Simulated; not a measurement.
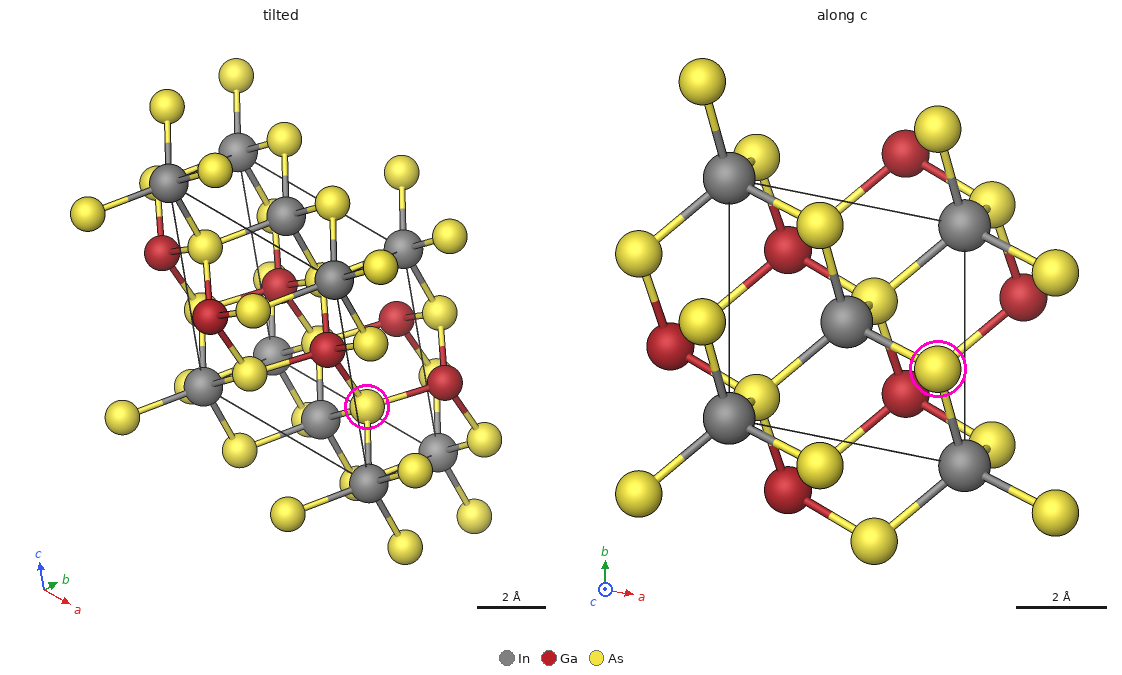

The figure gives a ball-and-stick picture of the atoms, viewed slightly off an axis and along the c axis. The lines enclose the unit cell; boundary atoms appear with their images. Atoms just outside the outline that bond to atoms inside are added.

Cell parameters: a = 5.87 Å, b = 5.87 Å, c = 7.23 Å, α = 113.95°, β = 113.95°, γ = 90.00°.

The composition is InGaAs₂.

What surrounds each In atom?

Answer. Each In has four As in a tetrahedral arrangement at about 2.6 Å.

Give the element and the coordination of the marked atom.

Answer. It is an arsenic atom, bonded to two In and two Ga in a tetrahedral arrangement (about 2.6 Å to In, 2.5 Å to Ga).

In how many dimensions do the bonds extend?

Answer. The bonds build a three-dimensional framework.

The cell started as a structure listed in the Materials Project. The cell was then strained or its atoms displaced on purpose. It was set up as input for a calculation with the program.

The r2SCAN single point behind this (8 atoms in its input) was stopped at its time limit after 93 s of wall time on 2 threads of Intel Xeon at 2.5 GHz (Skylake/Cascade Lake), with a peak memory of 1.8 GiB. The host was shared, so the time is rough. The program was a development build.
